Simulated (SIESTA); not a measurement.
# Energy of MgS along an even scaling of the cell

System: MgS (P6₃mc, 4 atoms in the cell).
Method: Kohn-Sham DFT of a periodic cell, PBEsol, PseudoDojo 0.4 standard, converted to PSML, no spin polarisation (SIESTA 5.4.2).

The 7 runs differ only in the geometry, by an even scaling of the cell at fixed fractional positions. The structure derives from a Materials Project entry.

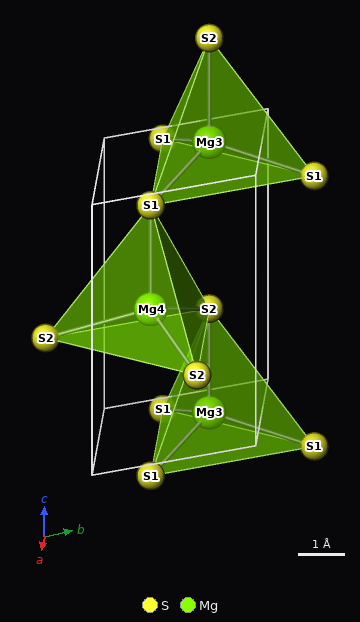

Figure 1. The structure of run 4 (polyhedral view of the cell of the calculation, seen at an oblique angle; polyhedra are completed across the faces of the cell; atoms are numbered from 1 in the order of the input). An atom can appear more than once, as a periodic image.

### Input of run 4
```
SystemName                      MgS
SystemLabel                     MgS
NumberOfSpecies                 2
NumberOfAtoms                   4
%block ChemicalSpeciesLabel
  1  16 S
  2  12 Mg
%endblock ChemicalSpeciesLabel

LatticeConstant                 1.0 Ang
%block LatticeVectors
     4.0346224068     0.0000000000     0.0000000000
    -2.0173112034     3.4940854990     0.0000000000
     0.0000000000     0.0000000000     6.4322941800
%endblock LatticeVectors
AtomicCoordinatesFormat         Fractional
%block AtomicCoordinatesAndAtomicSpecies
     0.6666666667     0.3333333333     0.8792441500  1  S
     0.3333333333     0.6666666667     0.3792441500  1  S
     0.3333333333     0.6666666667     0.9957548500  2  Mg
     0.6666666667     0.3333333333     0.4957548500  2  Mg
%endblock AtomicCoordinatesAndAtomicSpecies

%block kgrid.MonkhorstPack
    8   0   0  0.0
    0   8   0  0.0
    0   0   4  0.0
%endblock kgrid.MonkhorstPack
XC.Functional                   GGA
XC.Authors                      PBEsol
PAO.BasisSize                   DZP
PAO.EnergyShift                 0.003 Ry
Mesh.Cutoff                     800 Ry
OccupationFunction              FD
ElectronicTemperature           0.05 eV
MaxSCFIterations                120
SCF.MustConverge                false
SCF.Mixer.Method                Pulay
SCF.Mixer.Weight                0.25
SCF.Mixer.History               8
SCF.DM.Tolerance                5.0e-05
SCF.H.Tolerance                 1.0e-03 eV
WriteForces                     true
Charge.Mulliken                 end
%block PAO.Basis
  Mg 4
  n=2 0 2
    2.604 0.000
  n=3 0 2
    8.229 0.000
  n=2 1 2
    2.943 0.000
  n=3 1 1
    8.229
%endblock PAO.Basis
```

Command:
```bash
siesta MgS.fdf > MgS.out 2>&1
```

Run 5 differs from it as follows:
```diff
-     4.0346224068     0.0000000000     0.0000000000
-    -2.0173112034     3.4940854990     0.0000000000
-     0.0000000000     0.0000000000     6.4322941800
+     4.0613425392     0.0000000000     0.0000000000
+    -2.0306712696     3.5172258124     0.0000000000
+     0.0000000000     0.0000000000     6.4748933962
```

### Results, with one run withheld

| run | volume per atom (Å³) | free energy per atom, from the lowest run given (meV) | pressure (GPa) | gap on the mesh (eV) |
| --- | --- | --- | --- | --- |
| 1 | 21.309 | 29.92 | 5.63 | 3.56 |
| 2 | 21.763 | 16.22 | 4.08 | 3.46 |
| 3 | 22.216 | 6.75 | 2.66 | 3.35 |
| 4 | 22.670 | 1.07 | 1.37 | 3.26 |
| 5 | 23.123 | ? | ? | ? |
| 6 | 23.576 | 0.00 | −0.85 | 3.07 |
| 7 | 24.030 | 3.77 | −1.80 | 2.98 |

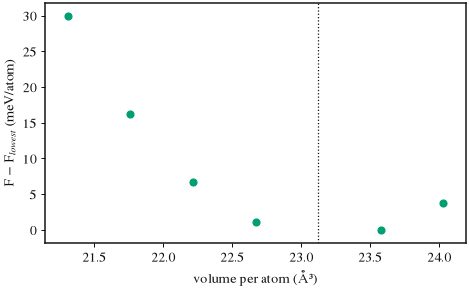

Figure 2. Free energy per atom of the runs given; the dotted line marks run 5.

Estimate the energy of run 5 from the others.

A cubic polynomial in V^(−2/3) (the Birch–Murnaghan form), fitted to the 6 runs given, misses them by at most 0.05 meV per atom. With x = V^(−2/3) − 0.12525 Å⁻², it reads F = 2.1486 + 2785.8 x + 6.0325e+05 x² + 4.0507e+05 x³ (meV per atom). At run 5 it gives −1.03 meV per atom, and the run itself gives −1.13. The slope of the fit gives a pressure −dF/dV of 0.19 GPa there, and the run prints 0.21 GPa. The fit has its minimum at 23.200 Å³ per atom, where V d²F/dV² gives 55.7 GPa. Cell shape and fractional positions are held, so this is the stiffness under even scaling; the relaxed bulk modulus wasn't computed. The gap on the mesh goes, without turning, from 3.56 eV in run 1 to 2.98 eV in run 7; run 5 has 3.16 eV. These are gaps of this functional on this mesh, which can miss the band edges; they aren't the measured gap.

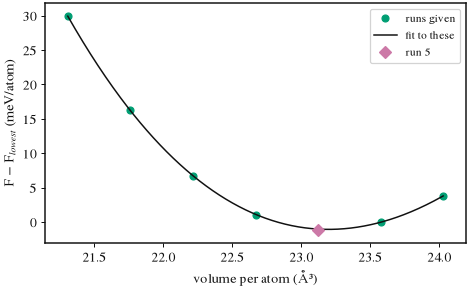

Figure 3. The fit and the withheld run.

### Some lines of the output (run 5)
```
[...]
outcell: Cell volume (Ang**3)        :     92.4916
stepf: Fermi-Dirac step function
siesta: Etot    =     -3830.287889
siesta: FreeEng =     -3830.287889
        iscf     Eharris(eV)        E_KS(eV)     FreeEng(eV)     dDmax    Ef(eV) dHmax(eV)
siesta: E_KS(eV) =            -3831.3251
siesta: E_KS - E_eggbox =     -3831.3251
siesta: Etot    =     -3831.325091
siesta: FreeEng =     -3831.325091
siesta:         Fermi =      -5.056378
siesta: Cell volume =         92.491643 Ang**3
    Orbital volume contribution        =           3.238426 eV
```

Notes: Points of doubt noted for this run: mulliken charges mean little with such far-reaching orbitals. With a small basis of atomic orbitals these values can differ much from converged plane-wave results.

Timing: 7 timed runs behind this (PBEsol single point; inputs of 4 atoms) took 25 to 29 s of wall time each (median 26 s), on one thread of Intel Xeon 6975P-C (Granite Rapids). Launch command of the longest: `siesta < MgS.fdf > MgS.out 2>&1`. The hosts were shared, so the times are rough.
